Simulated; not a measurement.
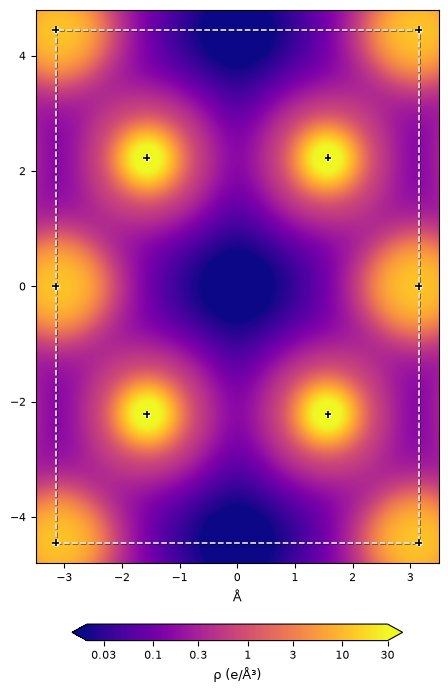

The valence electron density on a plane through atoms (crosses mark nuclei in the plane).

Method: DFT, PBE, PAW with the program's default frozen-core files, scalar-relativistic.

Candidates:
A. PtSe2, a = 6.29 Å, b = 6.29 Å, c = 6.29 Å, α = 90.00°, β = 90.00°, γ = 90.00°. Space group Fm-3m.
B. InSe, a = 4.00 Å, b = 4.00 Å, c = 24.95 Å, α = 90.00°, β = 90.00°, γ = 120.00°. Space group R3m; computed pressure about 3 GPa in this cell.
C. Sc, a = 6.46 Å, b = 6.46 Å, c = 6.46 Å, α = 90.00°, β = 90.00°, γ = 90.00°. Space group Fd-3m.

Question: Which candidate gave the map?

Answer: Candidate A: PtSe2 on the (011) plane of the conventional cell, which holds Pt and Se. Pt–Se (2.72 Å): ρ at the midpoint is about 0.38 e/Å³.

Cost: 3 timed runs behind this (inputs of 2 to 4 atoms) took 15 to 65 s of wall time each, on one thread of Arm Neoverse V2. The hosts were shared, and the program was a development build.
